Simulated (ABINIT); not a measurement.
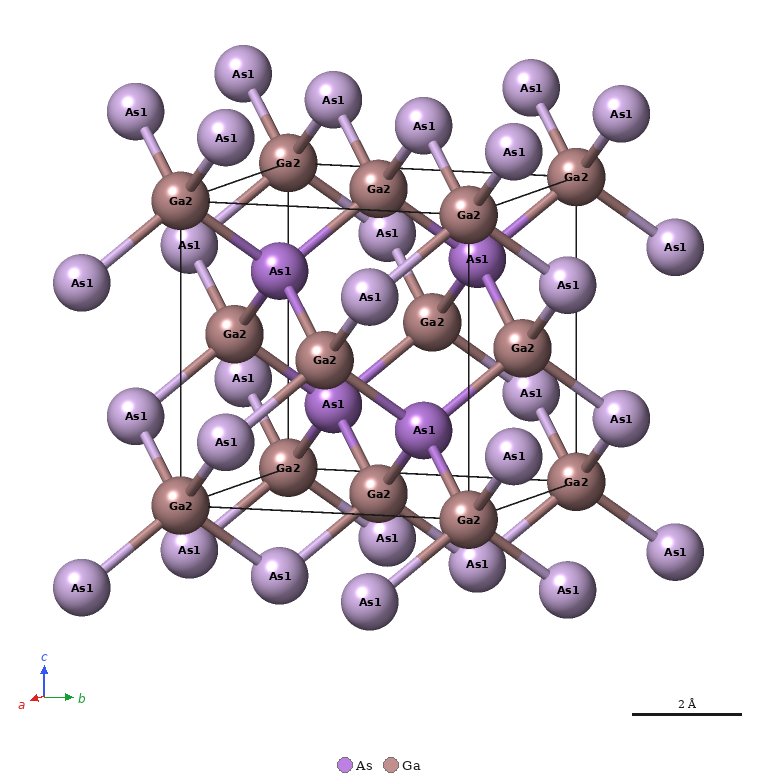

The input geometry (ball-and-stick view of the cell 4 times as large as that of the calculation, set on its symmetry axes, seen slightly off an axis; neighbours outside the cell are drawn fainter; atoms are numbered from 1 in the order of the input). Near neighbours in the crystal (not all of them lie inside the picture): As has 4 Ga at 2.45 Å; Ga has 4 As at 2.45 Å.

## Single-point calculation, with input and output: GaAs

The run: single-point calculation of GaAs (2 atoms in the cell). Method and program: Kohn-Sham DFT of a periodic cell, LDA, JTH PAW LDA v2.0, no spin polarisation (ABINIT 10.8.3).

The structure derives from an entry of the Crystallography Open Database.

Log
```
.Version 10.8.3 of ABINIT
 Symmetries : space group F-4 3 m (#216); Bravais cF (face-center cubic)
================================================================================
 Values of the parameters that define the memory need of the present run
     intxc =       0    ionmov =       0      iscf =      17    lmnmax =      18
     lnmax =       6     mgfft =      30  mpssoang =       3    mqgrid =    3001
     natom =       2  nloc_mem =       2    nspden =       1   nspinor =       1
    nsppol =       1      nsym =      24    n1xccc =       1    ntypat =       2
    occopt =       6   xclevel =       1
       mpw =        1036          nfft =       27000          nkpt =          29
 PAW method is used; the additional fine FFT grid is defined by:
   mgfftf=        40    nfftf =     64000
================================================================================
================================================================================

--------------------------------------------------------------------------------
------------- Echo of variables that govern the present computation ------------
--------------------------------------------------------------------------------
 -outvars: echo values of preprocessed input variables --------
            acell      7.5546896751E+00  7.5546896751E+00  7.5546896751E+00 Bohr
              amu      7.49215900E+01  6.97230000E+01
             ecut      1.70000000E+01 Hartree
              ixc           7
         kptrlatt        8    0    0      0    8    0      0    0    8
          kptrlen      6.04375174E+01
            natom           2
            nband          18
            ngfft          30      30      30
          ngfftdg          40      40      40
             nkpt          29
            nstep         100
             nsym          24
           ntypat           2
           occopt           6
        pawecutdg      3.40000000E+01 Hartree
           prtden           0
        prtebands           0
           prteig           0
            prtwf           0
            rprim      0.0000000000E+00  7.0710678120E-01  7.0710678120E-01
                       7.0710678120E-01  0.0000000000E+00  7.0710678120E-01
                       7.0710678120E-01  7.0710678120E-01  0.0000000000E+00
          spgroup         216
           tolvrs      1.00000000E-05
           tsmear      1.83747000E-03 Hartree
            typat      1  2
           useylm           1
           xangst      4.2402750001E+00  4.2402750001E+00  4.2402750001E+00
                       0.0000000000E+00  0.0000000000E+00  0.0000000000E+00
            xcart      8.0129584487E+00  8.0129584487E+00  8.0129584487E+00
                       0.0000000000E+00  0.0000000000E+00  0.0000000000E+00
             xred      7.5000000000E-01  7.5000000000E-01  7.5000000000E-01
                       0.0000000000E+00  0.0000000000E+00  0.0000000000E+00
            znucl       33.00000   31.00000

================================================================================

 chkinp: Checking input parameters for consistency.

================================================================================
== DATASET  1 ==================================================================

--- !DatasetInfo
iteration_state: {dtset: 1, }
dimensions: {natom: 2, nkpt: 29, mband: 18, nsppol: 1, nspinor: 1, nspden: 1, mpw: 1036, }
cutoff_energies: {ecut:  17.0, pawecutdg:  34.0, }
electrons: {nelect:   2.80000000E+01, charge:   0.00000000E+00, occopt:   6.00000000E+00, tsmear:   1.83747000E-03, }
meta: {optdriver: 0, ionmov: 0, optcell: 0, iscf: 17, paral_kgb: 0, }
...

 Exchange-correlation functional for the present dataset will be:
  LDA: Perdew-Wang 92 LSD fit to Ceperley-Alder data - ixc=7
  J.P.Perdew and Y.Wang, PRB 45, 13244 (1992)

 Real(R)+Recip(G) space primitive vectors, cartesian coordinates (Bohr,Bohr^-1):
 R(1)=  0.0000000  5.3419723  5.3419723  G(1)= -0.0935984  0.0935984  0.0935984
 R(2)=  5.3419723  0.0000000  5.3419723  G(2)=  0.0935984 -0.0935984  0.0935984
 R(3)=  5.3419723  5.3419723  0.0000000  G(3)=  0.0935984  0.0935984 -0.0935984
 Unit cell volume ucvol=  3.0488418E+02 bohr^3
 Angles (23,13,12)=  6.00000000E+01  6.00000000E+01  6.00000000E+01 degrees

 Coarse grid specifications (used for wave-functions):

 getcut: wavevector=  0.0000  0.0000  0.0000  ngfft=  30  30  30
         ecut(hartree)=     17.000   => boxcut(ratio)=   2.14189

 Fine grid specifications (used for densities):

 getcut: wavevector=  0.0000  0.0000  0.0000  ngfft=  40  40  40
         ecut(hartree)=     34.000   => boxcut(ratio)=   2.01715

--- Pseudopotential description ------------------------------------------------
- pspini: atom type   1  psp file is ./As.LDA_PW-JTH.xml
 Pseudopotential format is: paw10
 basis_size (lnmax)=  6 (lmn_size= 18), orbitals=   0   0   1   1   2   2
 Spheres core radius: rc_sph= 2.10391912
 Shapefunction is BESSEL type: shapef(r,l)=aa(1,l)*jl(q(1,l)*r)+aa(2,l)*jl(q(2,l)*r)
 Radius for shape functions =  1.70360438
 Compensation charge density is not taken into account in XC energy/potential

- pspini: atom type   2  psp file is ./Ga.LDA_PW-JTH.xml
 Pseudopotential format is: paw10
 basis_size (lnmax)=  6 (lmn_size= 18), orbitals=   0   0   1   1   2   2
 Spheres core radius: rc_sph= 2.10359248
 Shapefunction is BESSEL type: shapef(r,l)=aa(1,l)*jl(q(1,l)*r)+aa(2,l)*jl(q(2,l)*r)
 Radius for shape functions =  1.80829011
 Compensation charge density is not taken into account in XC energy/potential

   1.24048493E+03                                ecore*ucvol(ha*bohr**3)
--------------------------------------------------------------------------------

================================================================================

--- !BeginCycle
iteration_state: {dtset: 1, }
solver: {iscf: 17, nstep: 100, nline: 4, wfoptalg: 10, }
tolerances: {tolvrs: 1.00E-05, }
...

     iter   Etot(hartree)      deltaE(h)  residm     nres2
 ETOT  1  -192.76696022173    -1.928E+02 9.902E+00 1.343E+00
 ETOT  2  -193.46102929278    -6.941E-01 1.221E-02 5.003E-01
 ETOT  3  -193.45801037401     3.019E-03 7.155E-03 7.093E-02
 ETOT  4  -193.45771113448     2.992E-04 4.371E-04 1.006E-02
 ETOT  5  -193.45768756135     2.357E-05 4.556E-04 3.103E-03
 ETOT  6  -193.45768785836    -2.970E-07 5.640E-05 2.907E-04
 ETOT  7  -193.45768697855     8.798E-07 1.641E-05 2.131E-05
 ETOT  8  -193.45768701623    -3.767E-08 7.434E-06 5.414E-07

 At SCF step    8       nres2   =  5.41E-07 < tolvrs=  1.00E-05 =>converged.

 Cartesian components of stress tensor (hartree/bohr^3)
  sigma(1 1)=  7.02024053E-05  sigma(3 2)=  0.00000000E+00
  sigma(2 2)=  7.02024053E-05  sigma(3 1)=  0.00000000E+00
  sigma(3 3)=  7.02024053E-05  sigma(2 1)=  0.00000000E+00

--- !ResultsGS
iteration_state: {dtset: 1, }
comment   : Summary of ground state results
lattice_vectors:
- [  0.0000000,   5.3419723,   5.3419723, ]
- [  5.3419723,   0.0000000,   5.3419723, ]
- [  5.3419723,   5.3419723,   0.0000000, ]
lattice_lengths: [   7.55469,    7.55469,    7.55469, ]
lattice_angles: [ 60.000,  60.000,  60.000, ] # degrees, (23, 13, 12)
lattice_volume:   3.0488418E+02
convergence: {deltae: -3.767E-08, res2:  5.414E-07, residm:  7.434E-06, diffor: null, }
etotal    :  -1.93457687E+02
entropy   :   0.00000000E+00
fermie    :   1.60956747E-01
cartesian_stress_tensor: # hartree/bohr^3
- [  7.02024053E-05,   0.00000000E+00,   0.00000000E+00, ]
- [  0.00000000E+00,   7.02024053E-05,   0.00000000E+00, ]
- [  0.00000000E+00,   0.00000000E+00,   7.02024053E-05, ]
pressure_GPa:  -2.0654E+00
xred      :
- [  7.5000E-01,   7.5000E-01,   7.5000E-01, As]
- [  0.0000E+00,   0.0000E+00,   0.0000E+00, Ga]
cartesian_forces: # hartree/bohr
- [  1.89020441E-29,   1.89020441E-29,  -5.67061322E-29, ]
- [ -1.89020441E-29,  -1.89020441E-29,   5.67061322E-29, ]
force_length_stats: {min:   6.26909880E-29, max:   6.26909880E-29, mean:   6.26909880E-29, }
...

 Integrated electronic density in atomic spheres:
 ------------------------------------------------
 Atom  Sphere_radius  Integrated_density
    1        2.10392         12.73781943
    2        2.10359         11.09504080

================================================================================

 ----iterations are completed or convergence reached----

 Mean square residual over all n,k,spin=   21.051E-09; max=  74.344E-07
 reduced coordinates (array xred) for    2 atoms
       0.750000000000      0.750000000000      0.750000000000
       0.000000000000      0.000000000000      0.000000000000
 rms dE/dt=  2.1287E-28; max dE/dt=  2.6926E-28; dE/dt below (all hartree)
    1       0.000000000000      0.000000000000     -0.000000000000
    2      -0.000000000000     -0.000000000000      0.000000000000

 cartesian coordinates (angstrom) at end:
    1      4.24027500008663     4.24027500008663     4.24027500008663
    2      0.00000000000000     0.00000000000000     0.00000000000000

 cartesian forces (hartree/bohr) at end:
    1      0.00000000000000     0.00000000000000    -0.00000000000000
    2     -0.00000000000000    -0.00000000000000     0.00000000000000
 frms,max,avg= 3.6194659E-29 5.6706132E-29   0.000E+00  0.000E+00  0.000E+00 h/b

 cartesian forces (eV/Angstrom) at end:
    1      0.00000000000000     0.00000000000000    -0.00000000000000
    2     -0.00000000000000    -0.00000000000000     0.00000000000000
 frms,max,avg= 1.8612042E-27 2.9159466E-27   0.000E+00  0.000E+00  0.000E+00 e/A
 length scales=  7.554689675109  7.554689675109  7.554689675109 bohr
              =  3.997769608800  3.997769608800  3.997769608800 angstroms
 Fermi (or HOMO) energy (hartree) =   0.16096   Average Vxc (hartree)=  -0.34112
 Eigenvalues (hartree) for nkpt=  29  k points:
 kpt#   1, nband= 18, wtk=  0.00195, kpt=  0.0000  0.0000  0.0000 (reduced coord)
  -1.13630   -1.13630   -1.13630   -1.13600   -1.13600   -0.38796   -0.38796   -0.38796
  -0.38512   -0.38512   -0.31048    0.15941    0.15941    0.15941    0.16962    0.29483
   0.29483    0.29483
      occupation numbers for kpt#   1
   2.00000    2.00000    2.00000    2.00000    2.00000    2.00000    2.00000    2.00000
   2.00000    2.00000    2.00000    2.00000    2.00000    2.00000   -0.00000    0.00000
   0.00000    0.00000
 prteigrs : prtvol=0 or 1, do not print more k-points.

--- !EnergyTerms
iteration_state     : {dtset: 1, }
comment             : Components of total free energy in Hartree
kinetic             :  8.96014603186670E+00
hartree             :  6.17692076214577E+01
xc                  : -3.77415687287110E+00
Ewald energy        : -9.91764168196967E+01
psp_core            :  4.06870875459167E+00
local_psp           : -1.64362090809619E+02
PAW spherical_terms : -9.42998406025962E-01
internal            : -1.93457600500296E+02
'-kT*entropy'       :  6.24227188713051E-07
total_energy        : -1.93457599876069E+02
total_energy_eV     : -5.26424947244816E+03
...

--- !EnergyTermsDC
iteration_state     : {dtset: 1, }
comment             : '"Double-counting" decomposition of free energy'
band_energy         : -1.55207928543839E+01
Ewald energy        : -9.91764168196967E+01
psp_core            :  4.06870875459167E+00
xc_dc               : -6.06953720351669E+01
PAW spherical_terms : -2.21338146857982E+01
internal            : -1.93457687640454E+02
'-kT*entropy'       :  6.24227188713051E-07
total_energy_dc     : -1.93457687016227E+02
total_energy_dc_eV  : -5.26425184365265E+03
...

--- !EnergyTermsWithPAWCore
iteration_state     : {dtset: 1, }
comment             : 'Components of total free energy, including PAW core contributions'
Total energy        : -4.19922796687963E+03
Total energy DC     : -4.19922805401979E+03
Total energy (eV)   : -1.14266814141687E+05
Total energy DC (eV): -1.14266816512892E+05
...

 Cartesian components of stress tensor (hartree/bohr^3)
  sigma(1 1)=  7.02024053E-05  sigma(3 2)=  0.00000000E+00
  sigma(2 2)=  7.02024053E-05  sigma(3 1)=  0.00000000E+00
  sigma(3 3)=  7.02024053E-05  sigma(2 1)=  0.00000000E+00

-Cartesian components of stress tensor (GPa)         [Pressure= -2.0654E+00 GPa]
- sigma(1 1)=  2.06542607E+00  sigma(3 2)=  0.00000000E+00
- sigma(2 2)=  2.06542607E+00  sigma(3 1)=  0.00000000E+00
- sigma(3 3)=  2.06542607E+00  sigma(2 1)=  0.00000000E+00

== END DATASET(S) ==============================================================
================================================================================

 -outvars: echo values of variables after computation  --------
            acell      7.5546896751E+00  7.5546896751E+00  7.5546896751E+00 Bohr
           etotal     -1.9345768702E+02
            fcart      1.8902044079E-29  1.8902044079E-29 -5.6706132238E-29
                      -1.8902044079E-29 -1.8902044079E-29  5.6706132238E-29
            rprim      0.0000000000E+00  7.0710678120E-01  7.0710678120E-01
                       7.0710678120E-01  0.0000000000E+00  7.0710678120E-01
                       7.0710678120E-01  7.0710678120E-01  0.0000000000E+00
           strten      7.0202405290E-05  7.0202405290E-05  7.0202405290E-05
                       0.0000000000E+00  0.0000000000E+00  0.0000000000E+00
           xangst      4.2402750001E+00  4.2402750001E+00  4.2402750001E+00
                       0.0000000000E+00  0.0000000000E+00  0.0000000000E+00
             xred      7.5000000000E-01  7.5000000000E-01  7.5000000000E-01
                       0.0000000000E+00  0.0000000000E+00  0.0000000000E+00
 Calculation completed.
```

The run was set up as follows.

The input
```
# Pseudopotentials
pp_dirpath "./"
pseudos "As.LDA_PW-JTH.xml, Ga.LDA_PW-JTH.xml"

# Structure
acell 3.9977696088 3.9977696088 3.9977696088 Angstrom
rprim
     0.0000000000     0.7071067812     0.7071067812
     0.7071067812     0.0000000000     0.7071067812
     0.7071067812     0.7071067812     0.0000000000
ntypat 2
znucl 33 31
natom 2
typat 1 2
xred
     0.7500000000     0.7500000000     0.7500000000
     0.0000000000     0.0000000000     0.0000000000

# Plane-wave basis
ecut 17.0
pawecutdg 34.0

# k points
kptopt 1
ngkpt 8 8 8
nshiftk 1
shiftk 0.0 0.0 0.0

# Exchange and correlation
ixc 7

# Bands and occupations
nband 18
occopt 6
tsmear 0.00183747

# SCF cycle
nstep 100
tolvrs 1.0e-5

# Output
iomode 3
prtwf 0
prtden 0
prteig 0
prtebands 0
```

Launched with:
```bash
abinit run.abi > log 2>&1
```

Summary

| quantity | value |
| --- | --- |
| outcome | converged |
| space group (tolerance 0.01 Å) | F-43m (216) |
| electrons treated | 28 |
| free energy | −5264.2518 eV |
| Fermi energy | 4.380 eV |
| gap on the k-point mesh | 0.28 eV |
| pressure | −2.07 GPa |
| largest force (length of the vector) | under 0.001 eV/Å |
| hardware | 1 thread of Arm Neoverse V1, 24 GiB of memory available, shared host |
| wall time | 15 s |
| peak memory | 0.09 GiB |
